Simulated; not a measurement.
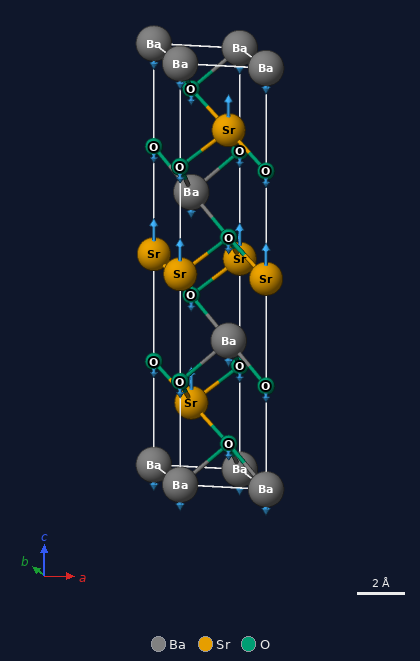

Lattice vibrations of solid BaSrO2, space group R-3m (No. 166), at the zone centre. The optical levels lie at 75 (×2), 144, 148 (×2), 198, 239 (×2), 403 cm⁻¹. One mode is drawn. Displacements are drawn as blue arrows; their common scale and sign are arbitrary. Style: ball-and-stick. Shown: the conventional cell (3 times the calculation's cell), slightly off an axis. Lengths and directions refer to the drawn axes.

The calculation used an electronic-structure code, DFT PBEsol, scalar-relativistic, plane waves, PAW. Set-up: plane-wave cutoff 420 eV; k-point mesh 6 × 6 × 6; occupations gaussian; smearing width 0.05 eV; no spin polarisation.

Frequencies are those without the non-analytic (LO–TO) term.

Q: Which of these frequencies is the drawn mode's?

A: The level at 198 cm⁻¹. This is the A₂u mode, optical level 4 of 6, counted from below, infrared-active by symmetry. The Sr sublattice moves against the Ba and O sublattices, along c; the kinetic energy is shared as Sr 66 %, Ba 30 %, O 4 %.

Cost: the PBEsol phonon run behind this needed 18 s on 2 threads of Arm Neoverse V2, with a peak memory of 0.49 GiB. Command: `dft run input.yaml --threads 2 --pin off --max-ram 5120MiB --backend cpu --events-out ev --progress --plain --runs-dir out`. The host was shared, and the program was a development build.
